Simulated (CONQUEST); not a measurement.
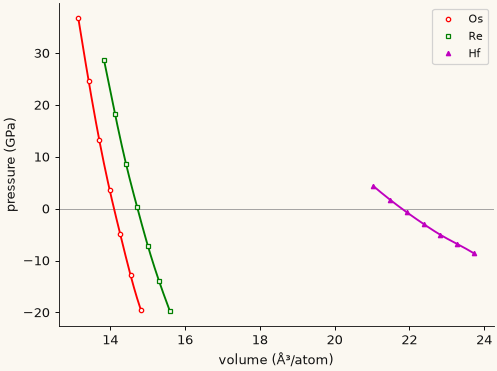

Method: DFT in numerical atomic orbitals with pseudopotentials, no spin polarisation; energies at scaled volumes of the given cell, shape and fractions fixed, counted from the fit's minimum, third-order Birch-Murnaghan fit (CONQUEST 1.3). Level: PBEsol.

- occupations: Fermi–Dirac
- smearing width: 0.05 eV
- potentials: PseudoDojo NC PBEsol

Caption: Pressure against volume, with one curve for each element, for Hf, Os and Re (all in space group P6_3/mmc (No. 194)).

Settings that differ: Os: k mesh 10×6×6; Re: k mesh 10×6×6; Hf: k mesh 8×5×5.

The fitted equilibrium volumes, smallest first, are Os 14.098, Re 14.726, Hf 21.794 Å³/atom. The fitted bulk moduli, smallest first, are Hf 116.6, Re 394.1, Os 440.5 GPa. For Os, the pressure falls from 36.75 GPa at volume 13.14 Å³/atom to −19.57 GPa at 14.82 Å³/atom, and changes sign near 14.10 Å³/atom. For Re, the pressure falls from 28.68 GPa at volume 13.83 Å³/atom to −19.80 GPa at 15.60 Å³/atom, and changes sign near 14.73 Å³/atom. For Hf, the pressure falls from 4.35 GPa at volume 21.04 Å³/atom to −8.61 GPa at 23.72 Å³/atom, and changes sign near 21.80 Å³/atom.

Limits of the calculation: shape and atomic fractions are frozen while scaling, which makes layered, chain and framework solids too stiff.

Timing: 3 timed runs behind this (PBEsol equation of state) took 9.5 to 19 min of wall time each, on one thread of AMD EPYC 7R43 (Zen 3) or Intel Xeon 6975P-C (Granite Rapids). The hosts were shared with other jobs.
